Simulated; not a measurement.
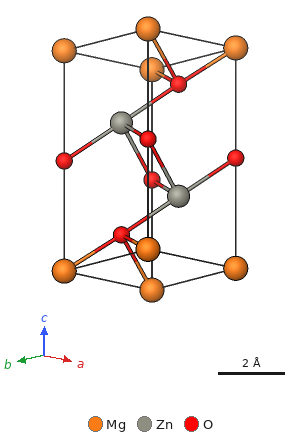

Lattice vibrations of crystalline MgZn$_{2}$O$_{3}$, space group P-3m1 (No. 164), at the zone centre. The picture is a ball-and-stick view of the cell of the calculation, seen from a free direction.

Computed with DFT PBE, scalar-relativistic, plane waves, PAW. Set-up: plane-wave cutoff 420 eV; k-point mesh 12 × 12 × 4; occupations fixed; no spin polarisation.

Frequencies are those without the non-analytic (LO–TO) term.

> List the optical modes.

The calculation's cell holds 6 atoms, so there are 15 optical modes, in 10 levels. The optical modes span 2E_g + 3E_u + 2A₁g + 3A₂u. No level is unstable.

```tsv
level	symmetry	frequency (cm⁻¹)	activity
1	E_g	109	Raman-active
2	E_u	129	infrared-active
3	E_u	197	infrared-active
4	A₁g	246	Raman-active
5	A₂u	251	infrared-active
6	E_g	276	Raman-active
7	E_u	319	infrared-active
8	A₂u	351	infrared-active
9	A₁g	526	Raman-active
10	A₂u	540	infrared-active
```

The displacement patterns (one member of each degenerate set), 6 of the levels:

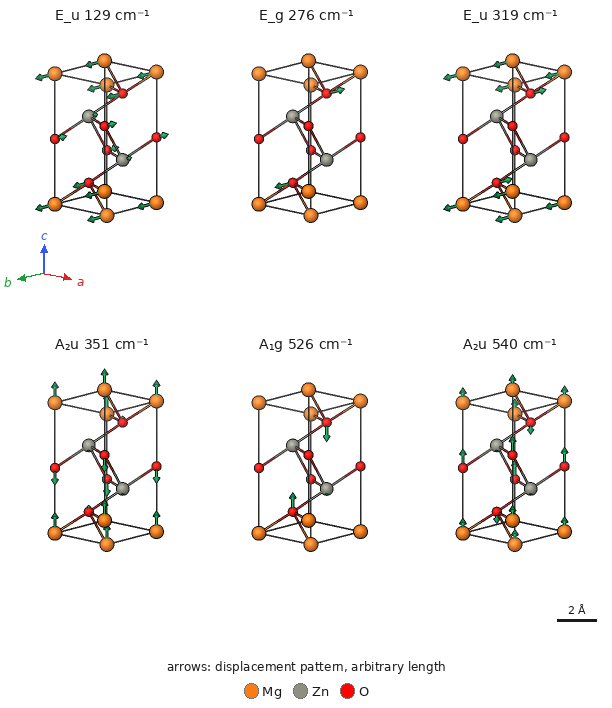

Run time: the PBE phonon run behind this took 10 min on one thread of AMD EPYC 7R43 (Zen 3), with a peak memory of 1.6 GiB. The command was `dft run input.yaml --threads 1 --pin off --max-ram 2560MiB --backend cpu --events-out ev --progress --plain --runs-dir out`. The host was shared, and the program was a development build.
